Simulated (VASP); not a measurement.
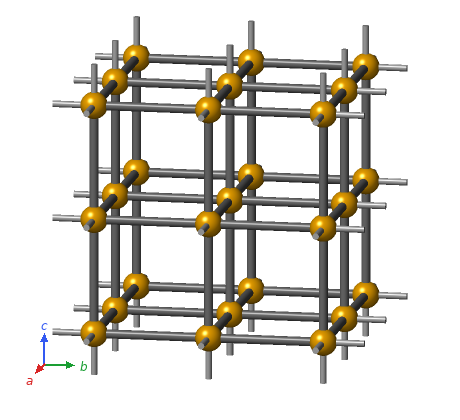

The net above was derived from one of the structures below (computed or model cells, partly hypothetical) by pruning terminal atoms and folding two-connected atoms into edges (only the bonds listed count; of a layer or chain structure one layer or chain is shown).

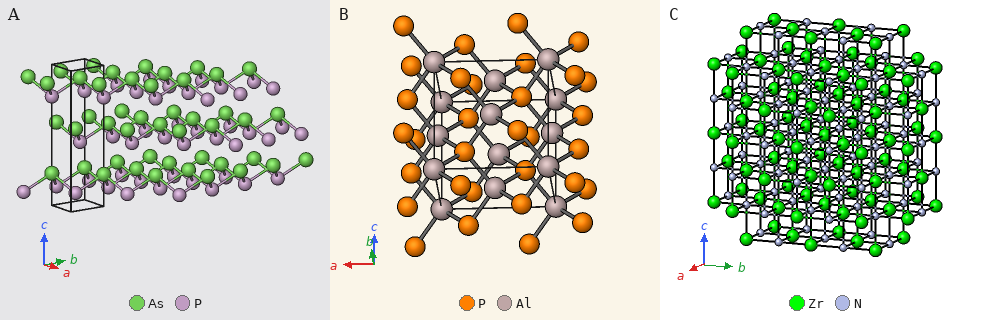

A: AsP (bonds: As–P below 2.7 Å)
B: AlP (bonds: Al–P below 2.7 Å)
C: ZrN (bonds: N–Zr below 2.6 Å)
All are geometries used in or obtained from electronic-structure calculations.

**Which structure gives this net?**

C, ZrN: a uninodal 6-connected, three-periodic net; Zr and N are 6-connected nodes. It is the pcu net, known from NaCl, ReO3 and the B-X framework of perovskite. The others give a uninodal 3-connected, two-periodic (layers) net (A) and a uninodal 4-connected, three-periodic net (B).

Cost: 3 timed runs behind this (PBE single point; inputs of 2 atoms) took 7.3 to 27 s of wall time each, on one MPI rank of various AMD EPYC and Intel Xeon processors. Launch command: `mpirun -np 1 vasp_std > vasp.out`. The hosts were shared with other jobs, which can slow a run.
